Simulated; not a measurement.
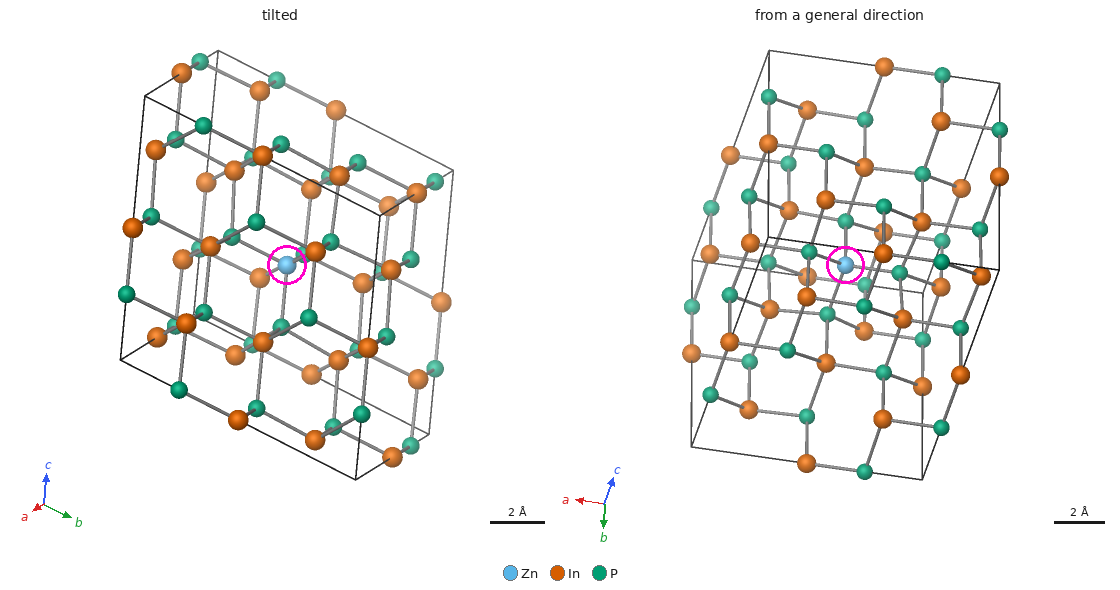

View slightly off an axis and from a general direction, drawn as a ball-and-stick model. The supercell is drawn as a box. The host is InP, in a cell of 32 sites, and the cell carries a charge of -1. A ring marks the defect's site.

Name the defect and give its surroundings.

Answer. Zinc on an indium site (a substitutional impurity). It is bonded to four P in a tetrahedral arrangement at about 2.4 Å.

The atoms were relaxed in the host's cell with the program, DFT LDA, scalar-relativistic, plane waves, PAW.

The LDA relaxation behind this (32 atoms in its input) took 2.4 min of wall time on 4 threads of Intel Xeon at 2.7 GHz, with a peak memory of 2.6 GiB. The machine was shared with other jobs. The program was a development build.
